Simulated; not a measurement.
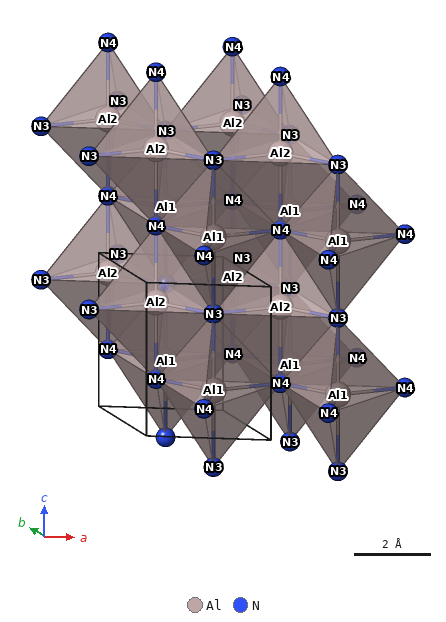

The structure (polyhedral view of the cell of the calculation, repeated 2 × 2 × 2, seen slightly off an axis; polyhedra are completed across the faces of the cell; atoms are numbered from 1 in the order of the input). An atom can appear more than once, as a periodic image.

# Two runs on AlN

System: AlN (P6₃/mmc, 4 atoms in the cell).
Method of run A: Kohn-Sham DFT of a periodic cell, HSE06 form with a typed share of exact exchange, built-in PAW, no spin polarisation.

The structure derives from a Materials Project entry. Text and figures count atoms from 1; the logs count them from 0 in places.

**The input, run A**
```yaml
crystal:
  lattice:
    - [3.3121157418, 0.0, 0.0]
    - [-1.6560578709, 2.8683763727, 0.0]
    - [0.0, 0.0, 4.187563]
  atoms:
    - { symbol: Al, position: [0.6666666667, 0.3333333333, 0.25] }
    - { symbol: Al, position: [0.3333333333, 0.6666666667, 0.75] }
    - { symbol: "N", position: [0.6666666667, 0.3333333333, 0.75] }
    - { symbol: "N", position: [0.3333333333, 0.6666666667, 0.25] }
hamiltonian:
  xc: { exchange: pbe, correlation: pbe, exx: { coeff: 0.4, omega: 0.2 } }
  pseudopotentials: { kind: paw }
kpoints:
  mp_grid: { grid: [5, 5, 4] }
scf:
  occupations: { method: fermi_dirac, width: 0.05 }
output:
  forces: true
  stress: true
  eigenvalues: true
  write_density: true
  write_potential: true
  elf: true
  volumetric_format: npy
```

Command:
```bash
dft run input.yaml --threads 2 --pin off --max-ram 5632MiB --backend cpu --events-out ev --progress --plain --runs-dir out
```

Hardware: 2 threads of Intel Xeon (Granite Rapids), 12 GiB of memory available, shared host.

**Output, shortened to warnings, some set-up lines, iterations and results (run A)**
```
Warning: output.stress: scf.convergence.dr2_threshold = 1e-7 eV (the SCF's general default) is looser than the 4e-10 eV advised for a printed stress (1e-10 eV for each atom of the cell: 4). What an SCF threshold leaves in a stress goes as its square root, and in the free energy as the threshold itself, and one threshold admits the most on a small cell: of the crystals measured, under no hybrid …
Warning: output.stress: scf.exx.energy_threshold = 1e-6 eV is looser than the 4e-8 eV advised for a stress under a hybrid functional (1e-8 eV for each atom of the cell: 4). Every SCF of the exchange loop can meet its threshold on dr2 while the loop round them stops early: no threshold on dr2 bounds what that leaves in the stress. Set scf.exx.energy_threshold to 4e-8 eV or tighter. The threshold …
Basis set: ecut = 420 eV, 769 PW (Γ), exchange–correlation on 48×48×60 points (8 copies of the dense FFT grid, shifted against one another)
Symmetry: 24 space group operations
k-points: 15 of 100
Initial density: superposition of atomic densities (neutral atoms: chi_scale 0, normalization atom), corrected by the library's trained network
[...]
SCF iter   1: F=—  HF=-1848.042860 eV  |F-HF|=—  |Δ(HF+E_count)|=         —  Δρ=2.94e-3  dr2=2.96e-3  ethr=1.77e-3  ⟨swp⟩=7.7  Hψ=956  notcnv=0
SCF iter   2: F=-1848.042858 eV  HF=-1848.043137 eV  |F-HF|=2.79e-4  |Δ(HF+E_count)|=   2.78e-4  Δρ=1.39e-3  dr2=5.00e-4  ethr=1.85e-5  ⟨swp⟩=4.6  Hψ=575  notcnv=0  defer=3
SCF 1 stopped early in 2 iterations: F = -1848.042858 eV  dr2 = 5.00e-4
SCF iter   1: F=—  HF=-1849.590831 eV  |F-HF|=—  |Δ(HF+E_count)|=         —  Δρ=1.07e-2  dr2=1.92e-2  ethr=3.13e-5  ⟨swp⟩=6.1  Hψ=818  notcnv=0
SCF iter   2: F=—  HF=-1849.581679 eV  |F-HF|=—  |Δ(HF+E_count)|=   9.15e-3  Δρ=4.33e-3  dr2=5.13e-3  ethr=3.13e-5  ⟨swp⟩=3.0  Hψ=429  notcnv=0
[... 5 lines ...]
SCF 2 stopped early in 7 iterations: F = -1849.598568 eV  dr2 = 4.02e-6
SCF iter   1: F=—  HF=-1849.598645 eV  |F-HF|=—  |Δ(HF+E_count)|=         —  Δρ=5.90e-5  dr2=5.38e-7  ethr=1.33e-6  ⟨swp⟩=4.3  Hψ=446  notcnv=0
SCF iter   2: F=—  HF=-1849.598645 eV  |F-HF|=—  |Δ(HF+E_count)|=   5.61e-7  Δρ=2.26e-5  dr2=1.53e-7  ethr=4.81e-10  ⟨swp⟩=4.5  Hψ=613  notcnv=0  defer=2
SCF iter   3: F=-1849.598645 eV  HF=-1849.598645 eV  |F-HF|=3.64e-9  |Δ(HF+E_count)|=   2.04e-8  Δρ=7.40e-6  dr2=6.56e-9  ethr=1.32e-10  ⟨swp⟩=3.3  Hψ=461  notcnv=0
SCF 3 converged in 3 iterations: F = -1849.598645 eV  dr2 = 6.56e-9
  Residual-converged pass: ⟨swp⟩=3.0  Hψ=408  notcnv=0  max |occ|·‖R‖ = 2.4e-6 eV (tolerance 2.4e-6 eV)  dr2=6.57e-9  dr2_onsite=2.72e-9  max |Δocc| = 0.0e0
hybrid outer 2: dexx = +6.276e-7 eV, tail = 3.87e-8 eV, Δε = 1.99e-3 eV (about 6.87e-5 eV left of the loop's levels)
hybrid SCF converged: 2 outer / 10 inner (+2 warm-up), last move |dexx| = 6.28e-7 eV, tail = 3.87e-8 eV
Stability not checked: this state was not tested for a lower state beside it, because the functional holds exact exchange (a hybrid, or Hartree-Fock), whose exchange loop this test does not read (fock_operator; see scf.lower_state_search)
Free energy (F): -1849.598645 eV
Frozen-core exchange: fock
Harris-Foulkes:  -1849.598645 eV  (|F-HF|=3.64e-9)
Internal energy: -1849.598645 eV  (E = F + TS)
E sigma→0 (E₀):  -1849.598645 eV
Fermi energy:    10.325138 eV
--- Per-component energies (eV) ---
  E_band       = 3.755054
  E_kinetic    = 322.100138
  E_local      = -432.860719  (includes V_loc(G=0)·N_el)
  E_nonlocal   = 105.496309
  E_hartree    = 154.778820
  E_xc         = -142.064073
  E_vxc        = -148.815308  (∫ρ·V_xc dr)
  E_exx        = -58.006124  (= α·E_x^exact, valence–valence)
  E_paw        = -1195.296208  (= ΣΔE_a)
  E_vpaw       = -35.710088  (= ΣTr[D̂ρ^β])
  E_aug_tail   = 0.000193  (compensation charges beyond the density's cutoff)
  E_ewald      = -603.534681
  E_core_change = -0.212298  (= ΣΔE_core)
  E_smearing   = -0.000000  (= −TS)
  E_closure    = -0.000002  (closes the sum)
  Σ components = -1849.598645   (vs F -1849.598645, Δ=0.00e0)
--- Forces (eV/Å), atoms counted from 1 ---
  atom   1  Al     0.00000000     0.00000000     0.00000000
  atom   2  Al     0.00000000    -0.00000000    -0.00000000
  atom   3  N     -0.00000000    -0.00000000    -0.00000000
  atom   4  N      0.00000000     0.00000000     0.00000000
  max |Σ_I F_I| component: 2.78e-17 eV/Å
--- Stress (GPa, compression-positive) ---
       -9.124373       0.000000      -0.000000
       -0.000000      -9.124373      -0.000000
       -0.000000      -0.000000      -9.304875
  P = ⅓ Tr σ = -9.1845 GPa (-91.845 kbar)
```

Run B used a changed input.

**The two runs side by side**

| quantity | run A | run B |
| --- | --- | --- |
| outcome | converged | converged |
| free energy per atom (eV) | −462.3997 | −462.5079 |
| gap on the mesh (eV) | 5.35 | 5.91 |
| pressure (GPa) | −9.18 | −11.39 |
| largest force (eV/Å) | 0.000 | 0.000 |
| SCF iterations | 12 | 12 |
| irreducible k-points | 15 | 15 |
| plane waves at Γ | 769 | 769 |
| wall time (shared host) | 4.6 s | 5 s |

Which change of the input explains these differences?

The change (lines with − go, lines with + come):
```diff
-  xc: { exchange: pbe, correlation: pbe, exx: { coeff: 0.4, omega: 0.2 } }
+  xc: { exchange: pbe, correlation: pbe, exx: { coeff: 0.5, omega: 0.2 } }
```

The total energies belong to different methods, so their difference says nothing on which is more stable or more accurate. The gap on the mesh goes from 5.35 to 5.91 eV. The pressure goes from −9.18 to −11.39 GPa. The number of SCF iterations is the same.

**Output, shortened to warnings, some set-up lines, iterations and results (run B)**
```
Warning: output.stress: scf.convergence.dr2_threshold = 1e-7 eV (the SCF's general default) is looser than the 4e-10 eV advised for a printed stress (1e-10 eV for each atom of the cell: 4). What an SCF threshold leaves in a stress goes as its square root, and in the free energy as the threshold itself, and one threshold admits the most on a small cell: of the crystals measured, under no hybrid …
Warning: output.stress: scf.exx.energy_threshold = 1e-6 eV is looser than the 4e-8 eV advised for a stress under a hybrid functional (1e-8 eV for each atom of the cell: 4). Every SCF of the exchange loop can meet its threshold on dr2 while the loop round them stops early: no threshold on dr2 bounds what that leaves in the stress. Set scf.exx.energy_threshold to 4e-8 eV or tighter. The threshold …
Basis set: ecut = 420 eV, 769 PW (Γ), exchange–correlation on 48×48×60 points (8 copies of the dense FFT grid, shifted against one another)
Symmetry: 24 space group operations
k-points: 15 of 100
Initial density: superposition of atomic densities (neutral atoms: chi_scale 0, normalization atom), corrected by the library's trained network
[...]
SCF iter   1: F=—  HF=-1848.037805 eV  |F-HF|=—  |Δ(HF+E_count)|=         —  Δρ=3.04e-3  dr2=3.22e-3  ethr=1.77e-3  ⟨swp⟩=7.7  Hψ=953  notcnv=0
SCF iter   2: F=-1848.037699 eV  HF=-1848.038011 eV  |F-HF|=3.13e-4  |Δ(HF+E_count)|=   2.07e-4  Δρ=1.44e-3  dr2=5.39e-4  ethr=2.02e-5  ⟨swp⟩=4.5  Hψ=574  notcnv=0  defer=3
SCF 1 stopped early in 2 iterations: F = -1848.037699 eV  dr2 = 5.39e-4
SCF iter   1: F=—  HF=-1850.015309 eV  |F-HF|=—  |Δ(HF+E_count)|=         —  Δρ=1.29e-2  dr2=2.80e-2  ethr=3.37e-5  ⟨swp⟩=6.1  Hψ=827  notcnv=0
SCF iter   2: F=—  HF=-1850.000443 eV  |F-HF|=—  |Δ(HF+E_count)|=   1.49e-2  Δρ=5.15e-3  dr2=1.06e-2  ethr=3.37e-5  ⟨swp⟩=3.0  Hψ=476  notcnv=0
[... 6 lines ...]
SCF iter   4: F=-1850.031608 eV  HF=-1850.031608 eV  |F-HF|=3.77e-9  |Δ(HF+E_count)|=   3.16e-8  Δρ=5.63e-6  dr2=1.06e-8  ethr=5.51e-10  ⟨swp⟩=3.0  Hψ=414  notcnv=0
SCF 3 converged in 4 iterations: F = -1850.031608 eV  dr2 = 1.06e-8
SCF iter   1: F=—  HF=-1850.031608 eV  |F-HF|=—  |Δ(HF+E_count)|=         —  Δρ=1.25e-5  dr2=3.28e-8  ethr=2.53e-9  ⟨swp⟩=6.4  Hψ=551  notcnv=0
SCF iter   2: F=-1850.031608 eV  HF=-1850.031608 eV  |F-HF|=1.59e-9  |Δ(HF+E_count)|=   1.14e-8  Δρ=2.84e-6  dr2=2.23e-9  ethr=1.95e-10  ⟨swp⟩=3.0  Hψ=376  notcnv=0
SCF 4 converged in 2 iterations: F = -1850.031608 eV  dr2 = 2.23e-9
  Residual-converged pass: ⟨swp⟩=3.0  Hψ=370  notcnv=0  max |occ|·‖R‖ = 2.4e-6 eV (tolerance 2.4e-6 eV)  dr2=2.16e-9  dr2_onsite=3.55e-10  max |Δocc| = 0.0e0
hybrid outer 3: dexx = +2.983e-9 eV, tail = 5.19e-9 eV, Δε = 7.81e-5 eV (about 2.76e-5 eV left of the loop's levels), ΔF = 3.70e-17 eV/Å (tail 4.19e-4)
hybrid SCF converged: 3 outer / 10 inner (+2 warm-up), last move |dexx| = 2.98e-9 eV, tail = 5.19e-9 eV
Stability not checked: this state was not tested for a lower state beside it, because the functional holds exact exchange (a hybrid, or Hartree-Fock), whose exchange loop this test does not read (fock_operator; see scf.lower_state_search)
Free energy (F): -1850.031608 eV
Frozen-core exchange: fock
Harris-Foulkes:  -1850.031608 eV  (|F-HF|=1.59e-9)
Internal energy: -1850.031608 eV  (E = F + TS)
E sigma→0 (E₀):  -1850.031608 eV
Fermi energy:    10.244672 eV
--- Per-component energies (eV) ---
  E_band       = -5.577506
  E_kinetic    = 322.474553
  E_local      = -432.503518  (includes V_loc(G=0)·N_el)
  E_nonlocal   = 104.595631
  E_hartree    = 154.979273
  E_xc         = -126.397548
  E_vxc        = -131.638708  (∫ρ·V_xc dr)
  E_exx        = -72.618405  (= α·E_x^exact, valence–valence)
  E_paw        = -1196.763536  (= ΣΔE_a)
  E_vpaw       = -33.227982  (= ΣTr[D̂ρ^β])
  E_aug_tail   = 0.000192  (compensation charges beyond the density's cutoff)
  E_ewald      = -603.534681
  E_core_change = -0.263582  (= ΣΔE_core)
  E_smearing   = -0.000000  (= −TS)
  E_closure    = 0.000013  (closes the sum)
  Σ components = -1850.031608   (vs F -1850.031608, Δ=2.27e-13)
--- Forces (eV/Å), atoms counted from 1 ---
  atom   1  Al     0.00000000     0.00000000     0.00000000
  atom   2  Al     0.00000000    -0.00000000    -0.00000000
  atom   3  N      0.00000000    -0.00000000    -0.00000000
  atom   4  N      0.00000000     0.00000000     0.00000000
  max |Σ_I F_I| component: 9.25e-18 eV/Å
--- Stress (GPa, compression-positive) ---
      -11.324591      -0.000000      -0.000000
        0.000000     -11.324591      -0.000000
       -0.000000      -0.000000     -11.506305
  P = ⅓ Tr σ = -11.3852 GPa (-113.852 kbar)
```

For both runs: Warnings: the exchange loop's threshold is looser than advised for the stress; the SCF threshold is looser than advised for the printed stress. For run A: The cell is under a tension of 9.2 GPa at this level, so it is not at its equilibrium volume. For run B: The cell is under a tension of 11.4 GPa at this level, so it is not at its equilibrium volume.
